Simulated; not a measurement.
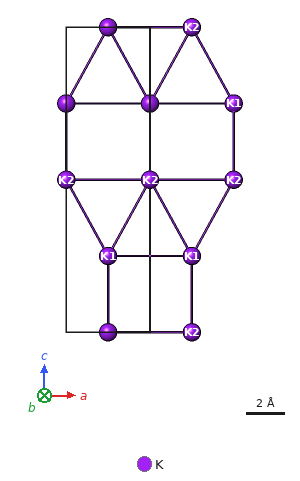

Solid K (I4_1/amd): the cell is strained along z alone, with the atoms kept at their fractional coordinates. x, y and z are the Cartesian axes of the input. The picture shows the reference cell. The picture is a ball-and-stick view of the conventional cell (2 times the calculation's cell), repeated 2 × 2 × 1 with one cell outlined, seen along the b axis. Lengths and directions refer to the drawn axes.

These are results of an electronic-structure code, DFT LDA, scalar-relativistic, plane waves, PAW, not measurements. Set-up: plane-wave cutoff 420 eV; k-point mesh 16 × 16 × 16; occupations gaussian; smearing width 0.15 eV; no spin polarisation. Energies (free energies at the smearing named) are counted from the cell as listed in its source, which wasn't relaxed.

Input
```yaml
crystal:
  lattice:
    - [-2.2081090471, 2.2081090471, 8.0458679461]
    - [2.2081090471, -2.2081090471, 8.0458679461]
    - [2.2081090471, 2.2081090471, -8.0458679461]
  atoms:
    - { symbol: K, position: [0.25, 0.75, 0.5] }
    - { symbol: K, position: [0.5, 0.5, 0.0] }
basis:
  ecutwfc: 420
kpoints:
  mp_grid: { grid: [16, 16, 16] }
hamiltonian:
  xc: lda
scf:
  occupations: { method: gaussian, width: 0.15 }
output:
  forces: true
  stress: true
  eigenvalues: true
```

Give the energy at each point (the strain: −0.1500, −0.0750, 0.0000, 0.0375, 0.1125).

Answer.
```
 strain  ΔE (meV/atom)
−0.1500            7.2
−0.0750           −8.7
 0.0000            0.0
 0.0375           10.7
 0.1125           39.4
```

The lowest computed point lies at the strain −0.075 (−8.7 meV/atom). The end points stand at 7.2 meV/atom (−0.15) and 39.4 meV/atom (0.1125). The distortion keeps the space group I4_1/amd. At the strain −0.15 the cell of the drawing goes c 16.092 → 13.678 Å.

The computed profile:

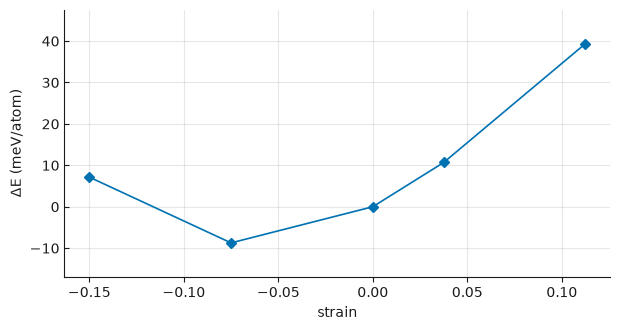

Run times: 5 of the runs behind this (LDA single point; inputs of 2 atoms) took 19 to 25 s of wall time each (median 20 s), on one thread (processor not recorded). The program was a development build.
